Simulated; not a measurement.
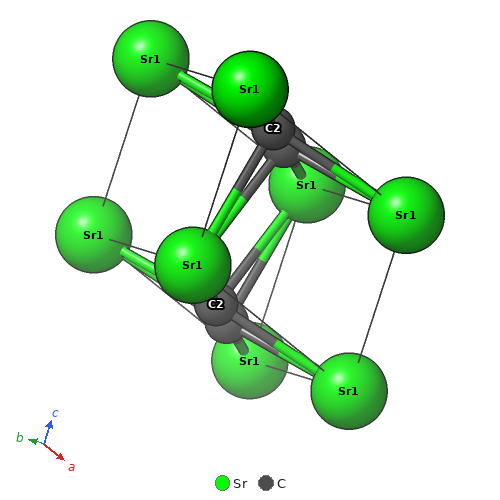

The system is SrC2 (I4/mmm, No. 139; 3 atoms in the cell); the picture shows the reference structure. The energy is mapped over a free internal coordinate and the cell. First axis: shift of C2 along [0 0 1] of the conventional cell, Cartesian (0 0 1), its symmetry partners moved as symmetry demands (measured in the relaxed cell). Second axis: c/a of the conventional cell at fixed volume. Nothing is relaxed (all other coordinates fixed). Grid: 7 × 7 points. Points are written as (first, second). Energies: meV/atom, counted from the lowest grid point. These are results of an electronic-structure code, DFT PBE, scalar-relativistic, plane waves, PAW, not measurements. Settings: cutoff 520 eV, k-mesh 10×10×10, gaussian smearing 0.05 eV, no spin polarisation.

Its coordinates:

```xyz
3
Lattice="-2.0617 2.0617 3.4027 2.0617 -2.0617 3.4027 2.0617 2.0617 -3.4027" Properties=species:S:1:pos:R:3 pbc="T T T"
Sr    0.0000    0.0000    0.0000
C     0.0000    0.0000    2.7722
C     0.0000    0.0000    4.0332
```

The input of one point:

```yaml
crystal:
  lattice:
    - [-2.0617207236, 2.0617207236, 3.402673854]
    - [2.0617207236, -2.0617207236, 3.402673854]
    - [2.0617207236, 2.0617207236, -3.402673854]
  atoms:
    - { symbol: Sr, position: [0.0, 0.0, 0.0] }
    - { symbol: C, position: [0.4073497572, 0.4073497572, 0.0] }
    - { symbol: C, position: [0.5926502428, 0.5926502428, 0.0] }
basis:
  ecutwfc: 520.0
kpoints:
  mp_grid: { grid: [10, 10, 10] }
hamiltonian:
  xc: pbe
scf:
  occupations: { method: gaussian, width: 0.05 }
output:
  forces: true
  stress: true
  eigenvalues: true
```

Range: shift of C2 along [0 0 1] of the conventional cell, Cartesian (0 0 1), its symmetry partners moved as symmetry demands (measured in the relaxed cell) from −0.151 to 0.151 Å; c/a of the conventional cell at fixed volume from 1.518 to 1.782.

> Predict the map.

The lowest grid point is at (0.000 Å, 1.650). The highest grid point, (0.151 Å, 1.518), lies 3421 meV/atom above the lowest.

| second ↓, first → | −0.151 | −0.101 | −0.050 | 0.000 | 0.050 | 0.101 | 0.151 |
| --- | --- | --- | --- | --- | --- | --- | --- |
| 1.782 | 912 | 583 | 282 | 70 | 51 | 397 | 1400 |
| 1.738 | 824 | 498 | 213 | 33 | 67 | 498 | 1631 |
| 1.694 | 740 | 421 | 154 | 9 | 101 | 626 | 1898 |
| 1.650 | 663 | 352 | 106 | 0 | 158 | 782 | 2206 |
| 1.606 | 594 | 294 | 72 | 10 | 239 | 973 | 2558 |
| 1.562 | 537 | 249 | 54 | 42 | 349 | 1202 | 2961 |
| 1.518 | 495 | 221 | 58 | 100 | 493 | 1475 | 3421 |

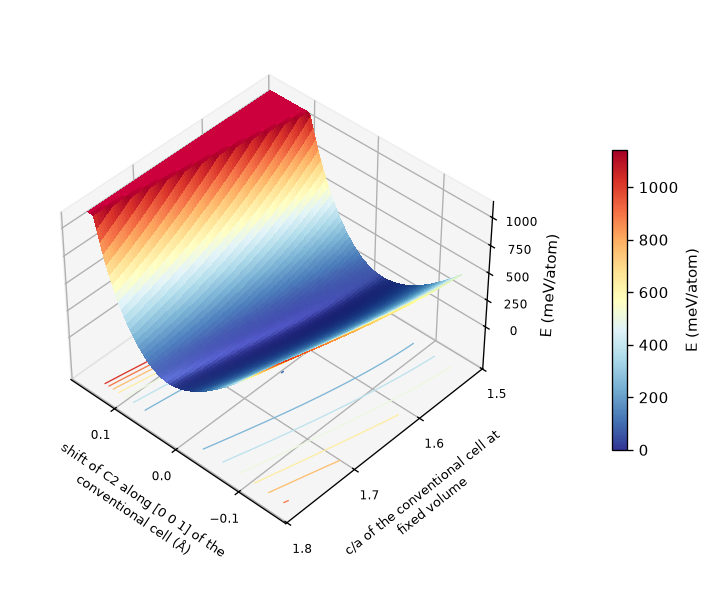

Drawn: a relief with its contours projected below, the highest walls cut off. Between grid points the surface is interpolated.

Time for the 49 points that were run: 4.5 min on 1 thread of Arm Neoverse V2, on a shared host.
